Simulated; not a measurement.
```yaml
crystal:
  lattice:
    - [7.77851, 0.00000, 0.00000]
    - [0.00000, 7.77851, 0.00000]
    - [0.00000, 0.00000, 7.77851]
  atoms:
    - { symbol: La, position: [0.50000, 0.00000, 0.00000] }
    - { symbol: La, position: [0.00000, 0.50000, 0.00000] }
    - { symbol: La, position: [0.00000, 0.00000, 0.50000] }
    - { symbol: La, position: [0.50000, 0.50000, 0.50000] }
    - { symbol: La, position: [0.75000, 0.25000, 0.25000] }
    - { symbol: La, position: [0.25000, 0.75000, 0.25000] }
    - { symbol: La, position: [0.25000, 0.25000, 0.75000] }
    - { symbol: La, position: [0.75000, 0.75000, 0.75000] }
    - { symbol: Pt, position: [0.12500, 0.12500, 0.12500] }
    - { symbol: Pt, position: [0.62500, 0.62500, 0.12500] }
    - { symbol: Pt, position: [0.62500, 0.12500, 0.62500] }
    - { symbol: Pt, position: [0.12500, 0.62500, 0.62500] }
    - { symbol: Pt, position: [0.12500, 0.37500, 0.37500] }
    - { symbol: Pt, position: [0.62500, 0.87500, 0.37500] }
    - { symbol: Pt, position: [0.62500, 0.37500, 0.87500] }
    - { symbol: Pt, position: [0.12500, 0.87500, 0.87500] }
    - { symbol: Pt, position: [0.37500, 0.37500, 0.12500] }
    - { symbol: Pt, position: [0.87500, 0.87500, 0.12500] }
    - { symbol: Pt, position: [0.87500, 0.37500, 0.62500] }
    - { symbol: Pt, position: [0.37500, 0.87500, 0.62500] }
    - { symbol: Pt, position: [0.37500, 0.12500, 0.37500] }
    - { symbol: Pt, position: [0.87500, 0.62500, 0.37500] }
    - { symbol: Pt, position: [0.87500, 0.12500, 0.87500] }
    - { symbol: Pt, position: [0.37500, 0.62500, 0.87500] }
```

Space group Fd-3m; computed pressure about 5 GPa in this cell.

Level of theory: DFT, PAW plane waves, PBE.

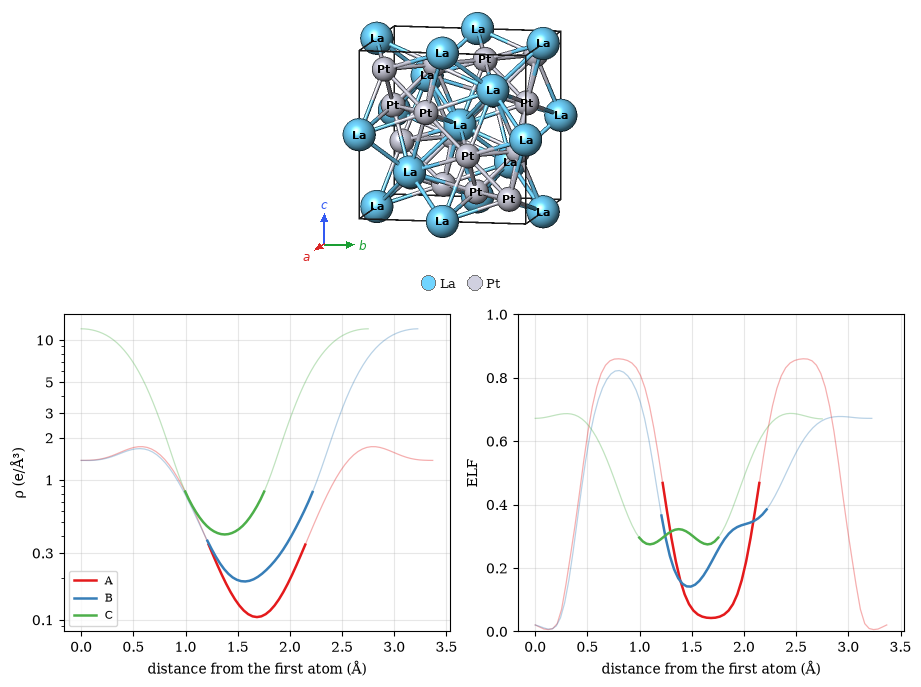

LaPt2. Valence charge density (pseudo) and electron localisation function along straight lines between neighbouring atoms. Thin, pale parts lie inside the atomic spheres. The structure is drawn too.

In a PAW calculation such maps are meaningful between the atoms, not at the nuclei.

Which curve belongs to which contact (La–La, La–Pt and Pt–Pt)? The first atom named is at distance zero.

Answer. Curve A: La–La (3.37 Å): ρ is about 0.1 e/Å³ halfway; the ELF is about 0.05 at the midpoint; no localised pair shows between them. Curve B: La–Pt (3.22 Å): ρ is about 0.19 e/Å³ halfway; the ELF is about 0.20 at the midpoint (no localised pair shows between them). Curve C: Pt–Pt (2.75 Å): ρ is about 0.41 e/Å³ halfway; the ELF is about 0.30 at the midpoint: no shared electron pair shows on this line.

Cost: the run behind this (6 atoms in its input) took 28 s of wall time on 2 threads (processor not recorded). Launch command: `dft run input.yaml --threads 2 --pin off --max-ram 3584MiB --backend cpu --events-out ev --progress --plain --runs-dir out`. The program was a development build.
